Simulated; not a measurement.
## ScS: geometry relaxation (part 1 of 2)

The run: geometry relaxation of ScS (Fm-3m, 2 atoms in the cell). Method and program: DFT PBEsol, scalar-relativistic, plane waves, PAW, no spin polarisation.

The structure derives from an entry of the Crystallography Open Database.

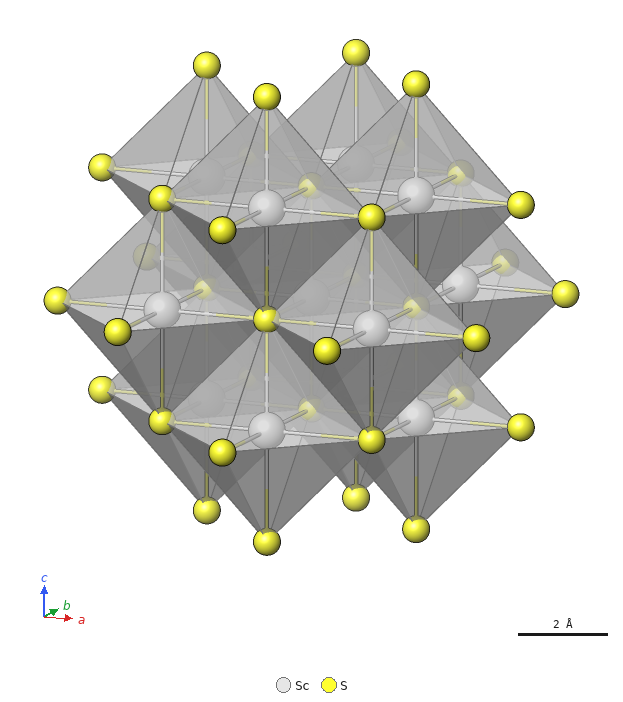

*The structure as given in the input (polyhedral view of the cell 4 times as large as that of the calculation, set on its symmetry axes, seen slightly off an axis; polyhedra are completed across the faces of the cell).*

Summary:

| quantity | value |
| --- | --- |
| outcome | converged |
| space group (tolerance 0.01 Å) | Fm-3m (225) |
| electrons treated | 17 |
| free energy | −3000.2804 eV |
| Fermi energy | 12.520 eV |
| gap on the k-point mesh | none (metallic) |
| pressure | 0.00 GPa |
| final volume | 34.09 Å³ |
| largest force (length of the vector) at the end | under 0.001 eV/Å |
| final cell | a = 3.640 Å, b = 3.640 Å, c = 3.640 Å, α = 60.00°, β = 60.00°, γ = 60.00° |
| hardware | 1 thread of an Arm (aarch64) CPU, shared host |
| wall time | 24 s |
| peak memory | 0.43 GiB |

Notes:

The cell holds an odd number of electrons but the run has no spin polarisation, so it comes out as a metal.

Input:
```yaml
crystal:
  lattice:
    - [0.0, 2.583, 2.583]
    - [2.583, 0.0, 2.583]
    - [2.583, 2.583, 0.0]
  atoms:
    - { symbol: Sc, position: [0.5, 0.5, 0.5] }
    - { symbol: S, position: [0.0, 0.0, 0.0] }
basis:
  ecutwfc: 420
kpoints:
  mp_grid: { grid: [14, 14, 14] }
hamiltonian:
  xc: pbesol
scf:
  occupations: { method: gaussian, width: 0.1 }
output:
  forces: true
  stress: true
  eigenvalues: true
  write_density: true
  write_potential: true
  elf: true
  volumetric_format: npy
relax:
  adjacent_minimum: "off"
  f_tol: 0.005
  max_steps: 80
  cell: { stress_tol: 0.05 }
```

Run as:
```bash
dft run input.yaml --threads 1 --pin off --max-ram 2560MiB --backend cpu --events-out ev --progress --plain --runs-dir out
```

Log:
```
Engine: dft, aarch64-unknown-linux-gnu
Pseudopotentials: kind: paw
Pseudopotential: Sc, paw, valence charge 11, recommended cutoff 420 eV (normal), Sc.paw
Pseudopotential: S, paw, valence charge 6, recommended cutoff 420 eV (normal), S.paw
Functional definition: PBEsol
  exchange = pbesol_x
  correlation = pbesol_c
Crystal: 2 atoms, lattice volume = 34.467 Å³
Basis set: ecut = 420 eV, 645 PW (Γ), exchange–correlation on 50×50×50 points (8 copies of the dense FFT grid, shifted against one another)
Bands: 13, of which v1, the nominal top of the filled ones, is band 9 counted from 1 (8 counted from 0)
Symmetry: 48 space group operations
Space group: Fm-3m (ITA 225), of the structure as read, at distance tolerance 3.3e-5 Å
k-points: 104 of 2744
Non-local potential: Sc, projectors of the file, l = 0: 3, l = 1: 2, l = 2: 3, l = 3: 1
Non-local potential: S, projectors of the file, l = 0: 2, l = 1: 2, l = 2: 2
PAW form: soft (Blöchl's): semilocal exchange-correlation on the pseudo side does not see the compensation charge
PAW frozen core: Sc, regenerated for the run's functional, and the local potential with it (the file was generated under x = pbe(κ = 0.804, μ = 0.2195149727645171), c = pbe(β = 0.06672455060314922))
PAW frozen core: S, regenerated for the run's functional, and the local potential with it (the file was generated under x = pbe(κ = 0.804, μ = 0.2195149727645171), c = pbe(β = 0.06672455060314922))
PAW one-centre angular grid: Sc, 590 points (default); XC on 64 Gauss nodes
PAW one-centre angular grid: S, 110 points (default); XC on 64 Gauss nodes
Initial density: superposition of atomic densities (neutral atoms: chi_scale 0, normalization atom), corrected by the library's trained network
Initial wavefunctions: pseudopotential atomic-orbital guess
Functional: x = pbesol(κ = 0.804, μ = 0.12345679012345678), c = pbesol(β = 0.046)
SCF iter   1: F=—  HF=-3000.282478 eV  |F-HF|=—  |Δ(HF+E_count)|=         —  Δρ=4.32e-3  dr2=8.51e-3  ethr=1.77e-3  ⟨swp⟩=6.1  Hψ=16045  notcnv=0
automatic band count: the SCF goes on with 17 bands, as 13 were too few: the levels above may hold too much charge
preconditioner: auto → none  [metal: Δε(μ)=0.012 eV  Ē_g=11.318 eV  σ=0.100 eV  W_gap=0.07  n_scr=8 (ndim 8)  ℏωp=19.0 eV  f_vac=0.000  D(μ)=1.37/eV (n_scr^D=14)  sad-step TF]
SCF iter   2: F=—  HF=-3000.280472 eV  |F-HF|=—  |Δ(HF+E_count)|=   2.01e-3  Δρ=3.05e-3  dr2=4.94e-3  ethr=5.00e-5  ⟨swp⟩=1.0  Hψ=2603  notcnv=0
SCF iter   3: F=—  HF=-3000.279090 eV  |F-HF|=—  |Δ(HF+E_count)|=   1.38e-3  Δρ=5.70e-4  dr2=1.02e-4  ethr=2.90e-5  ⟨swp⟩=2.0  Hψ=1927  notcnv=0
SCF iter   4: F=—  HF=-3000.279063 eV  |F-HF|=—  |Δ(HF+E_count)|=   2.62e-5  Δρ=1.16e-4  dr2=7.68e-6  ethr=6.03e-7  ⟨swp⟩=2.5  Hψ=2228  notcnv=0
SCF iter   5: F=—  HF=-3000.279047 eV  |F-HF|=—  |Δ(HF+E_count)|=   1.60e-5  Δρ=1.98e-5  dr2=2.15e-7  ethr=4.52e-8  ⟨swp⟩=2.1  Hψ=1800  notcnv=0
SCF iter   6: F=-3000.279047 eV  HF=-3000.279047 eV  |F-HF|=4.04e-10  |Δ(HF+E_count)|=   3.59e-8  Δρ=1.50e-6  dr2=9.15e-10  ethr=5.88e-10  ⟨swp⟩=10.8  Hψ=9717  notcnv=0
SCF 1 converged in 6 iterations: F = -3000.279047 eV  dr2 = 9.15e-10
  greatest PAW one-centre occupation: 0.998 electrons in one spin orbital (limit 2), on the Sc atom at site 0 (counted from 0), in its partial waves of l = 0
relax step   1: F+E_penalty+E_count = -3000.27904736 eV  Δ(F+E_penalty+E_count) = +0.000e0 eV  max|allowed force component| = 3.514e-29 eV/Å  Δτ_max = 0.0000 Å  P = -1.179 GPa  Ω = 34.467 Å³  (6 SCF iters, dr2 threshold 1.00e-7 eV, accepted)
Crystal: 2 atoms, lattice volume = 34.057 Å³
Bands: 17, of which v1, the nominal top of the filled ones, is band 9 counted from 1 (8 counted from 0)
Initial density: handed on by an earlier stage of this run
Initial wavefunctions: those handed on with the density
iter 1 solved again at ethr=2.10e-7 eV; its pass at ethr=3.10e-3 eV (dr2=3.58e-5 eV) is discarded
SCF iter   1: F=—  HF=-3000.280489 eV  |F-HF|=—  |Δ(HF+E_count)|=         —  Δρ=2.95e-4  dr2=4.16e-5  ethr=2.10e-7  ⟨swp⟩=2.0  Hψ=10055  notcnv=0
preconditioner: auto → none  [metal: Δε(μ)=0.014 eV  Ē_g=11.423 eV  σ=0.100 eV  W_gap=0.08  n_scr=8 (ndim 8)  ℏωp=19.1 eV  f_vac=0.000  D(μ)=1.36/eV (n_scr^D=14)]
SCF iter   2: F=—  HF=-3000.280466 eV  |F-HF|=—  |Δ(HF+E_count)|=   2.31e-5  Δρ=1.37e-4  dr2=8.84e-6  ethr=2.10e-7  ⟨swp⟩=1.2  Hψ=1814  notcnv=0
iter 3 did not close the SCF: its close was put off for the readings that it lacked (scf_convergence_deferred on its scf_iter line)
SCF iter   3: F=-3000.280464 eV  HF=-3000.280464 eV  |F-HF|=2.76e-8  |Δ(HF+E_count)|=   1.66e-6  Δρ=1.16e-5  dr2=5.84e-8  ethr=5.20e-8  ⟨swp⟩=1.2  Hψ=1815  notcnv=0
iter 4 did not close the SCF: its close was put off for the readings that it lacked (scf_convergence_deferred on its scf_iter line)
SCF iter   4: F=-3000.280464 eV  HF=-3000.280464 eV  |F-HF|=4.41e-11  |Δ(HF+E_count)|=   1.46e-9  Δρ=2.43e-6  dr2=8.35e-10  ethr=3.43e-10  ⟨swp⟩=2.7  Hψ=2606  notcnv=0
iter 5 did not close the SCF: its close was put off for the readings that it lacked (scf_convergence_deferred on its scf_iter line)
SCF iter   5: F=-3000.280464 eV  HF=-3000.280464 eV  |F-HF|=7.73e-12  |Δ(HF+E_count)|=  1.59e-10  Δρ=2.18e-7  dr2=1.14e-11  ethr=4.91e-12  ⟨swp⟩=1.3  Hψ=2000  notcnv=0
SCF iter   6: F=-3000.280464 eV  HF=-3000.280464 eV  |F-HF|=9.09e-13  |Δ(HF+E_count)|=  4.55e-12  Δρ=3.63e-8  dr2=1.42e-13  ethr=1.00e-12  ⟨swp⟩=4.0  Hψ=6000  notcnv=0
SCF 2 converged in 6 iterations: F = -3000.280464 eV  dr2 = 1.42e-13
relax step   2: F+E_penalty+E_count = -3000.28046428 eV  Δ(F+E_penalty+E_count) = -1.417e-3 eV  max|allowed force component| = 1.933e-29 eV/Å  Δτ_max = 0.0000 Å  P = +0.112 GPa  Ω = 34.057 Å³  energy of the carried Pulay correction = +3.373e-5 eV  (6 SCF iters, dr2 threshold 2.00e-7 eV, accepted)
Crystal: 2 atoms, lattice volume = 34.092 Å³
iter 1 solved again at ethr=1.70e-9 eV; its pass at ethr=3.10e-3 eV (dr2=2.88e-7 eV) is discarded
SCF iter   1: F=—  HF=-3000.280488 eV  |F-HF|=—  |Δ(HF+E_count)|=         —  Δρ=2.56e-5  dr2=3.09e-7  ethr=1.70e-9  ⟨swp⟩=2.0  Hψ=9499  notcnv=0
preconditioner: auto → none  [metal: Δε(μ)=0.012 eV  Ē_g=11.419 eV  σ=0.100 eV  W_gap=0.07  n_scr=8 (ndim 8)  ℏωp=19.1 eV  f_vac=0.000  D(μ)=1.36/eV (n_scr^D=14)]
SCF iter   2: F=—  HF=-3000.280473 eV  |F-HF|=—  |Δ(HF+E_count)|=   1.50e-5  Δρ=1.19e-5  dr2=6.59e-8  ethr=1.70e-9  ⟨swp⟩=1.2  Hψ=1834  notcnv=0
iter 3 did not close the SCF: its close was put off for the readings that it lacked (scf_convergence_deferred on its scf_iter line)
SCF iter   3: F=-3000.280473 eV  HF=-3000.280473 eV  |F-HF|=2.78e-10  |Δ(HF+E_count)|=   1.22e-8  Δρ=1.19e-6  dr2=5.61e-10  ethr=3.88e-10  ⟨swp⟩=1.2  Hψ=1800  notcnv=0
iter 4 did not close the SCF: its close was put off for the readings that it lacked (scf_convergence_deferred on its scf_iter line)
SCF iter   4: F=-3000.280473 eV  HF=-3000.280473 eV  |F-HF|=4.55e-13  |Δ(HF+E_count)|=  1.05e-10  Δρ=2.31e-7  dr2=7.66e-12  ethr=3.30e-12  ⟨swp⟩=2.8  Hψ=2668  notcnv=0
iter 5 did not close the SCF: its close was put off for the readings that it lacked (scf_convergence_deferred on its scf_iter line)
SCF iter   5: F=-3000.280473 eV  HF=-3000.280473 eV  |F-HF|=0.00e0  |Δ(HF+E_count)|=  1.82e-12  Δρ=2.30e-8  dr2=7.37e-14  ethr=1.00e-12  ⟨swp⟩=1.0  Hψ=1768  notcnv=0
iter 6 did not close the SCF: its close was put off for the readings that it lacked (scf_convergence_deferred on its scf_iter line)
SCF iter   6: F=-3000.280473 eV  HF=-3000.280473 eV  |F-HF|=0.00e0  |Δ(HF+E_count)|=    0.00e0  Δρ=1.92e-9  dr2=8.74e-16  ethr=1.00e-12  ⟨swp⟩=1.0  Hψ=1768  notcnv=0
SCF iter   7: F=-3000.280473 eV  HF=-3000.280473 eV  |F-HF|=1.36e-12  |Δ(HF+E_count)|=  1.36e-12  Δρ=2.39e-10  dr2=1.62e-17  ethr=1.00e-12  ⟨swp⟩=2.0  Hψ=4820  notcnv=0
SCF 3 converged in 7 iterations: F = -3000.280473 eV  dr2 = 1.62e-17
relax step   3: F+E_penalty+E_count = -3000.28047341 eV  Δ(F+E_penalty+E_count) = -9.136e-6 eV  max|allowed force component| = 2.353e-29 eV/Å  Δτ_max = 0.0000 Å  P = -0.002 GPa  Ω = 34.092 Å³  energy of the carried Pulay correction = +3.082e-5 eV  (7 SCF iters, accepted)
Initial wavefunctions: pseudopotential atomic-orbital guess (no wavefunctions were taken with the density)
iter 1 solved again at ethr=3.12e-6 eV; its pass at ethr=3.10e-3 eV (dr2=5.30e-4 eV) is discarded
SCF iter   1: F=—  HF=-3000.280456 eV  |F-HF|=—  |Δ(HF+E_count)|=         —  Δρ=9.67e-6  dr2=3.91e-9  ethr=3.12e-6  ⟨swp⟩=2.3  Hψ=12343  notcnv=0
eigensolver tolerance schedule: the retry pair's looser diagonalisation over-reported the residual by 135533.48 of it (diagonalisation noise at an unbounded share of the residual, at the tolerance the schedule requests for it); recorded, not acted on — ethr = c·dr2/N_el stays at c = 1.0e-1
SCF iter   2: F=—  HF=-3000.280442 eV  |F-HF|=—  |Δ(HF+E_count)|=   1.49e-5  Δρ=5.48e-6  dr2=1.36e-9  ethr=2.30e-11  ⟨swp⟩=2.8  Hψ=3206  notcnv=0
SCF iter   3: F=—  HF=-3000.280442 eV  |F-HF|=—  |Δ(HF+E_count)|=   1.35e-9  Δρ=1.50e-6  dr2=3.22e-10  ethr=8.03e-12  ⟨swp⟩=2.4  Hψ=2651  notcnv=0
SCF iter   4: F=—  HF=-3000.280442 eV  |F-HF|=—  |Δ(HF+E_count)|=  1.52e-10  Δρ=5.43e-7  dr2=3.47e-11  ethr=1.89e-12  ⟨swp⟩=2.5  Hψ=2680  notcnv=0
iter 5 did not close the SCF: its close was put off for the readings that it lacked (scf_convergence_deferred on its scf_iter line)
SCF iter   5: F=-3000.280442 eV  HF=-3000.280442 eV  |F-HF|=0.00e0  |Δ(HF+E_count)|=  1.73e-11  Δρ=6.51e-8  dr2=4.55e-13  ethr=1.00e-12  ⟨swp⟩=1.0  Hψ=1822  notcnv=0
SCF iter   6: F=-3000.280442 eV  HF=-3000.280442 eV  |F-HF|=0.00e0  |Δ(HF+E_count)|=    0.00e0  Δρ=2.38e-8  dr2=5.76e-14  ethr=1.00e-12  ⟨swp⟩=3.0  Hψ=5212  notcnv=0
SCF 4 converged in 6 iterations: F = -3000.280442 eV  dr2 = 5.76e-14
relax step   4: F+E_penalty+E_count = -3000.28044160 eV  Δ(F+E_penalty+E_count) = +3.182e-5 eV  max|allowed force component| = 2.468e-29 eV/Å  Δτ_max = 0.0000 Å  P = -0.002 GPa  Ω = 34.092 Å³  stress off target by 1.83e-3 GPa  SCF on the basis re-selected at this cell (its energy is not comparable with the rows above)  (6 SCF iters)
```

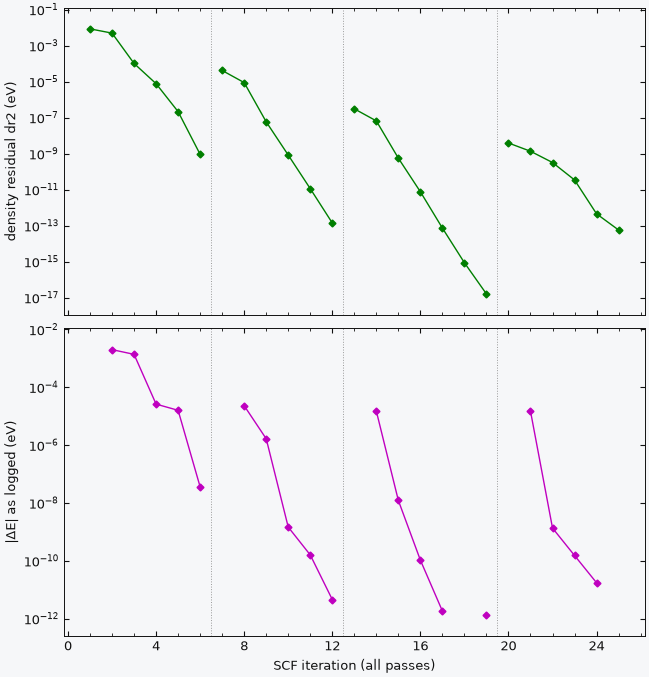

*Convergence of the self-consistent field: density residual dr2 and size of the energy change against the SCF iteration. The dotted lines part the SCF passes of the relaxation: geometry steps, rejected trials and re-solves on a re-selected basis.*

The passes take 6, 6, 7 and 6 iterations.
